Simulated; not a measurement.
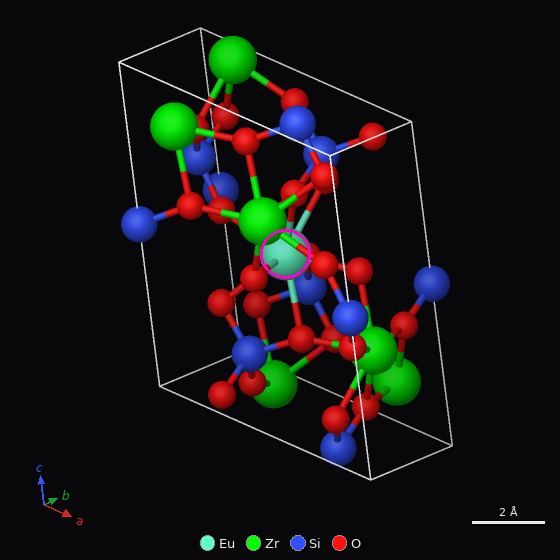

Structure drawing (ball-and-stick), viewed slightly off an axis. The supercell is outlined; an atom on or near a face, edge or corner is repeated at each equivalent position. The host is ZrSiO$_{4}$, in a cell of 36 sites, and the cell is neutral. A ring marks the defect's site.

**What kind of defect was put in?**

Europium on a zirconium site (a substitutional impurity). It is bonded to eight O at about 2.2 to 2.4 Å. Some metal-metal contacts may not be counted.

The atoms were relaxed in the host's cell with DFT PBE+U, scalar-relativistic, plane waves, PAW.

Cost: a run of the PBE+U relaxation behind this (36 atoms in its input) took 2.3 min (wall time) on 8 threads of Arm Neoverse V1, with a peak memory of 3 GiB. The machine was shared with other jobs. The program was a development build.
